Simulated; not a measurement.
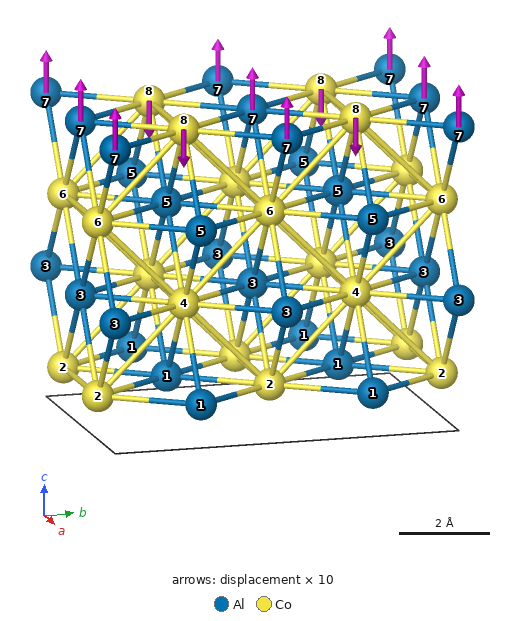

This is a constrained relaxation of a slab of composition AlCo (cut from the Pm-3m phase). The starting structure is drawn; purple arrows show the displacements, 10 times their true length.

Style: ball-and-stick. Shown: the 2 × 2 repeat of the cell, outlined in the plane, without the vacuum, slightly off an axis.

Case: clean slab, lower half held. The slab is the (1 1 0) face of AlCo. 4 atoms are held fixed.

The calculation used DFT PBEsol, scalar-relativistic, plane waves, PAW.

The input:
```yaml
crystal:
  lattice:
    - [2.822585536, 0.0, 0.0]
    - [0.0, 3.991738746, 0.0]
    - [0.0, 0.0, 22.987608119]
  atoms:
    - { symbol: Al, position: [0.0, 0.5, 0.3697644381] }
    - { symbol: Co, position: [0.5, 0.0, 0.3697644381] }
    - { symbol: Al, position: [0.0, 0.0, 0.456588146] }
    - { symbol: Co, position: [0.5, 0.5, 0.456588146] }
    - { symbol: Al, position: [0.0, 0.5, 0.543411854] }
    - { symbol: Co, position: [0.5, 0.0, 0.543411854] }
    - { symbol: Al, position: [0.0, 0.0, 0.6302355619] }
    - { symbol: Co, position: [0.5, 0.5, 0.6302355619] }
basis:
  ecutwfc: 420
kpoints:
  mp_grid: { grid: [10, 7, 1] }
hamiltonian:
  xc: pbesol
scf:
  occupations: { method: gaussian, width: 0.1 }
output:
  forces: true
  eigenvalues: true
relax:
  adjacent_minimum: "off"
  f_tol: 0.03
  max_steps: 70
  constraints: [{ sites: [0, 1, 2, 3] }]
efield:
  axis: 3
  dipole_correction: true
  ramp_width: 0.04
```

Command:
```bash
dft run input.yaml --threads 2 --pin off --max-ram 5120MiB --backend cpu --events-out ev --progress --plain --runs-dir out
```

What did the optimiser do to the structure, and how much energy did it gain?

The largest move is that of Al7, 0.098 Å along the normal (+c). Largest moves by element: Al 0.098 Å, Co 0.088 Å. The cell doesn't change. Among the contacts that change: Co6–Al7 2.444 → 2.540 Å, Al5–Co8 2.444 → 2.374 Å, Co6–Co8 2.823 → 2.774 Å, Al3–Co6 2.444 → 2.429 Å. Among the angles between lasting bonds that change: Co8–Al7–Co8 180.0° → 171.3°, Co6–Al7–Co8 109.5° → 104.9°, Co6–Al7–Co8 70.5° → 67.5°. After 3 geometry steps the energy has fallen by 63.3 meV per cell of the calculation. The largest force component left free by the constraints goes from 0.69 to 0.0047 eV/Å.

Limits of the set-up: an element that often carries a moment was run without spin polarisation.

Cost: a run of the PBEsol relaxation behind this (8 atoms in its input) took 3.8 min of wall time on 2 threads of Intel Xeon at 2.5 GHz (Skylake/Cascade Lake), with a peak memory of 0.62 GiB. The host was shared, and the program was a development build.
